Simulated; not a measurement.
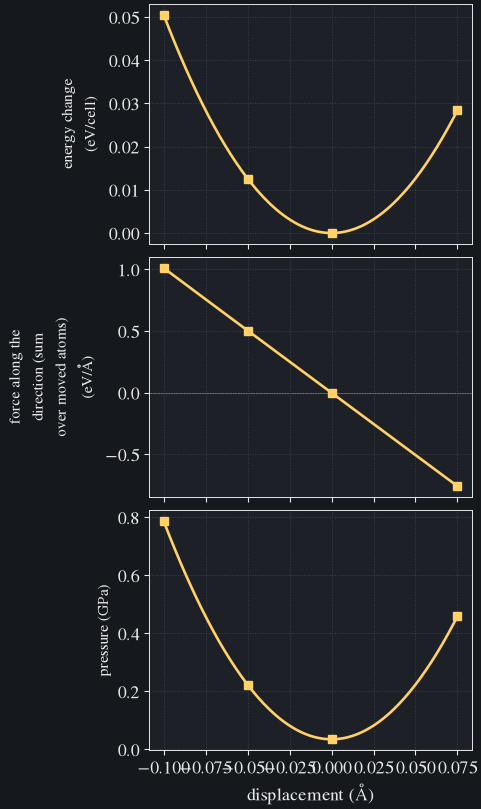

Caption: Energy change, force along the direction (sum over moved atoms) and pressure against displacement for Si₂W, space group I4/mmm (No. 139).

The energy rises on both sides of the starting structure, which is therefore the lowest of these points. The energy change is 0.0505 eV/cell at displacement −0.100 Å and 0.0284 eV/cell at 0.075 Å; the lowest computed point is at displacement 0.000 Å (0.0000 eV/cell), and no other minimum shows. The force along the direction (sum over moved atoms) falls from 1.01 eV/Å at displacement −0.100 Å to −0.76 eV/Å at 0.075 Å, and changes sign near 0.000 Å. The pressure goes from 0.787 GPa at displacement −0.100 Å to 0.459 GPa at 0.075 Å, not monotonically, with a low of 0.035 GPa at 0.000 Å.

Computed with an electronic-structure code: all atoms of one element of a crystal moved along a line, all else fixed, by plane-wave density functional theory with PAW datasets, free energies less that of the undisturbed cell, pressure positive in compression; scalar-relativistic. Level: PBE, no spin polarisation.

```csv
setting,value
wave cutoff,420 eV
k mesh,20×20×20
occupations,Gaussian
smearing width,0.15 eV
k shift,"(0, 0, 0) (mesh steps)"
start,relaxed
moved element,Si
direction,"(1, 0, 0) (Cartesian unit vector)"
```

Structure:
```
CELL_PARAMETERS angstrom
-1.61450 1.61450 3.93341
1.61450 -1.61450 3.93341
1.61450 1.61450 -3.93341
ATOMIC_POSITIONS crystal
Si 0.33457 0.33457 0.00000
Si 0.66543 0.66543 0.00000
W 0.00000 0.00000 0.00000
```

Timing: 4 of the runs behind this (PBE single point; inputs of 3 atoms) took 15 to 44 s of wall time each, on one thread of Intel Xeon 6975P-C (Granite Rapids). Launch command: `dft run input.yaml --threads 1 --pin off --max-ram 2560MiB --backend cpu --events-out ev --progress --plain --runs-dir out`. The hosts were shared, so the times are rough. The program was a development build.
